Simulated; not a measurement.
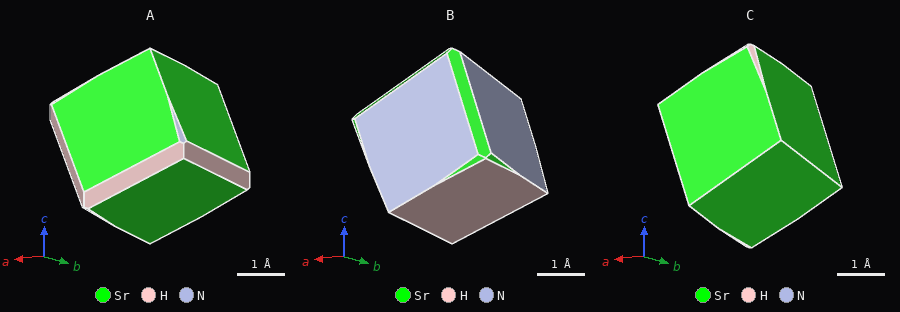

Computed Voronoi cells of the 3 sites of this structure, drawn to one scale and in one orientation; each face has the colour of the neighbour behind it.

Sr2HN, space group R-3m:H (No. 166), a = 3.813 Å, b = 3.813 Å, c = 18.907 Å, α = 90.00°, β = 90.00°, γ = 120.00°

| site | Wyckoff | x | y | z |
| --- | --- | --- | --- | --- |
| Sr | 6c | 0.0000 | 0.0000 | 0.7613 |
| H | 3a | 0.0000 | 0.0000 | 0.0000 |
| N | 3b | 0.6667 | 0.3333 | 0.8333 |

The structure is the input geometry of an electronic-structure calculation and need not be at equilibrium.

**Which cell belongs to which site?**

A is H (12 faces above 1 % of the solid angle, 22.5 Å³, mostly facing Sr); B is Sr (9 faces above 1 % of the solid angle, 19.7 Å³, facing N 50 %, H 44 %, Sr 6 %); C is N (6 faces above 1 % of the solid angle, 17.5 Å³, mostly facing Sr).

Cost: the PBE single point behind this (4 atoms in its input) needed 7.6 s of wall time on one thread of Arm Neoverse N1. The host was shared with other jobs. The program was a development build.
